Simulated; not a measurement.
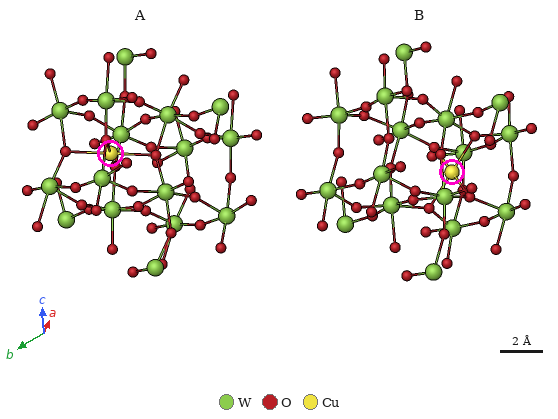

The two relaxed end points of a path for a defect cell of composition CuW$_{4}$O$_{12}$ (17 atoms in the cell). A ball-and-stick model of the atoms within 6.1 Å of the middle of the path, seen from a free direction. The moving atom is ringed, with any periodic copies. Bonds to atoms that aren't drawn are left out.

These are results of DFT PBE, scalar-relativistic, plane waves, PAW, not measurements.

The input:
```yaml
crystal:
  lattice:
    - [-3.8261309315, 3.8261309315, 3.8261309315]
    - [3.8261309315, -3.8261309315, 3.8261309315]
    - [3.8261309315, 3.8261309315, -3.8261309315]
  atoms:
    - { symbol: W, position: [-0.0115923495, 0.4913388042, 0.4714828961] }
    - { symbol: W, position: [0.5198478719, 0.0169290182, 0.528529685] }
    - { symbol: W, position: [0.4801266754, 0.5086467607, -0.002919543] }
    - { symbol: W, position: [0.0115923495, -0.0169585819, 0.002919543] }
    - { symbol: O, position: [0.2143454129, 0.7519637945, 0.466298929] }
    - { symbol: O, position: [0.7856720004, 0.2480434202, 0.5337101425] }
    - { symbol: O, position: [0.785681805, 0.751951869, 0.0376290889] }
    - { symbol: O, position: [0.2143471017, 0.248048131, -0.0376323564] }
    - { symbol: O, position: [0.2956687888, 0.4952778078, 0.6992906916] }
    - { symbol: O, position: [0.7043567237, -0.0963809623, 0.699620647] }
    - { symbol: O, position: [0.7040226028, 0.5047227506, 0.3003794242] }
    - { symbol: O, position: [0.2959955989, 0.0963645814, 0.300711115] }
    - { symbol: O, position: [0.0449870991, 0.7520851941, 0.7909547109] }
    - { symbol: O, position: [0.5388879897, 0.2479281596, 0.7929104277] }
    - { symbol: O, position: [0.4611301187, 0.7540163948, 0.2090419059] }
    - { symbol: O, position: [-0.0449589786, 0.2459813313, 0.2071032704] }
    - { symbol: Cu, position: [0.5000096055, 0.5000228289, 0.4999998001] }
basis:
  ecutwfc: 420
  xc_grid: 2
kpoints:
  mp_grid: { grid: [3, 3, 3], shift: [0.0, 0.0, 0.0] }
hamiltonian:
  xc: pbe
scf:
  occupations: { method: gaussian, width: 0.02 }
output:
  forces: true
neb:
  images: 3
  f_tol: 0.05
  max_iterations: 70
  order_check: false
  final_atoms:
    - { symbol: W, position: [0.0169290182, 0.4883993331, 0.4970811463] }
    - { symbol: W, position: [0.4913388042, 0.0198559081, 0.5029311537] }
    - { symbol: W, position: [0.5086467607, 0.5115663037, 0.0285200853] }
    - { symbol: W, position: [-0.0169585819, -0.0198781249, -0.0285509314] }
    - { symbol: O, position: [0.2480434202, 0.7143332777, 0.4623714198] }
    - { symbol: O, position: [0.7519637945, 0.2856648655, 0.5376183816] }
    - { symbol: O, position: [0.751951869, 0.7143227801, -0.033729936] }
    - { symbol: O, position: [0.248048131, 0.2856804874, 0.0337010293] }
    - { symbol: O, position: [0.2479281596, 0.4550177319, 0.7090401699] }
    - { symbol: O, position: [0.7520851941, -0.0388695168, 0.707098095] }
    - { symbol: O, position: [0.7540163948, 0.5449744889, 0.2928862761] }
    - { symbol: O, position: [0.2459813313, 0.0388780609, 0.2909403099] }
    - { symbol: O, position: [0.0963645814, 0.7956534664, 0.8003689824] }
    - { symbol: O, position: [0.5047227506, 0.2043433264, 0.8007001479] }
    - { symbol: O, position: [0.4952778078, 0.7959871161, 0.199609019] }
    - { symbol: O, position: [-0.0963809623, 0.2039983907, 0.1992623141] }
    - { symbol: Cu, position: [0.5000228289, 2.30287e-05, 1.32234e-05] }
```

Command:
```bash
dft run input.yaml --threads 4 --pin off --max-ram 10240MiB --backend cpu --events-out ev --progress --plain --runs-dir out
```

What barrier does the band find between them, and by what path?

The barrier is about 0.64 eV in both directions, with image 2 at the top; the ends have the same energy. The Cu atom travels furthest, 3.83 Å from end to end, along [0 −1 −1], on a straight line. At the highest image its nearest neighbour (O) is 1.86 Å away, against 2.18 Å at the start, and the surrounding atoms stand up to 0.27 Å off the mean of their end positions. The band converged in 29 iterations. The largest component of the band force went from 2.7 to 0.047 eV/Å. The climbing image converged on the top of the path. Its curvatures weren't checked.

Energies of the converged images:

```csv
image,path (Å),E (eV)
0,0.00,0.000
1,1.05,0.306
2,2.10,0.641
3,3.36,0.255
4,4.62,0.000
```

The geometry at the top of the path:

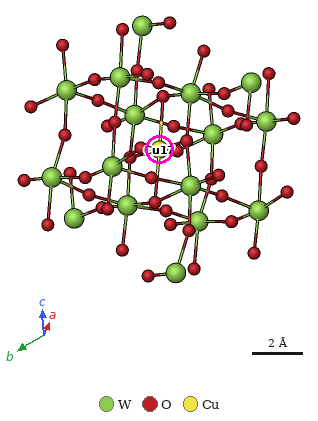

Limits of the set-up: the cell has an odd number of electrons but was run without spin polarisation; the periodic images lie only 6.6 Å apart, so the values are limited by the cell's size.

Run time: a run of the PBE path search behind this (17 atoms in its input) took 9.6 min of wall time on 4 threads of Intel Xeon Platinum 8259CL (Skylake/Cascade Lake), with a peak memory of 1.4 GiB. The host was shared with other jobs. The program was a development build.
